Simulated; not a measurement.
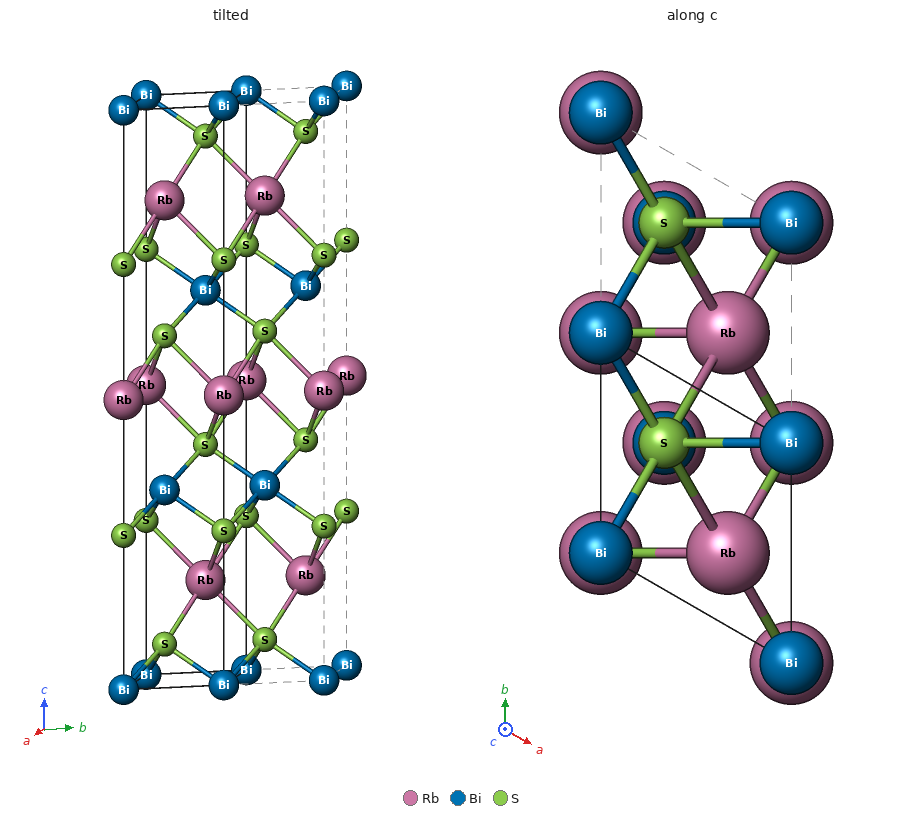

A ball-and-stick rendering, viewed slightly off an axis and along the c axis. Solid lines give the conventional unit cell, repeated here 1×2×1 times. Cell: a = 4.155 Å, b = 4.155 Å, c = 23.142 Å, α = 90.00°, β = 90.00°, γ = 120.00°.

- Its composition is RbBiS$_{2}$.
- The space group is R-3m (No. 166); the lattice is rhombohedral (trigonal R).
- This arrangement goes by the name α-NaFeO₂ type.
- One cell contains 3 Rb, 3 Bi, 6 S, 12 atoms in all.
- About every Rb there are six S in a distorted octahedral arrangement at about 3.3 Å. Each Bi atom is coordinated by six S in an octahedral arrangement at about 2.9 Å. The coordination shell of S holds three Rb and three Bi in a distorted octahedral arrangement (about 3.3 Å to Rb, 2.9 Å to Bi).
- With all bonds counted the structure is a three-dimensional framework. Leaving out the bonds to Rb, what remains is BiS2 layers parallel to (001).

Starting structure: a structure listed in the Materials Project. Earlier steps of the study may have refined or changed the cell and positions. It went into a calculation with the program.

Timing: a run of the PBE single point behind this (4 atoms in its input) needed 1 s on 4 threads of Arm Neoverse V2. The command was `dft run input.yaml --threads 4 --pin off --max-ram 5120MiB --backend cpu --events-out ev --progress --plain --runs-dir out`. The host was shared, and the program was a development build.
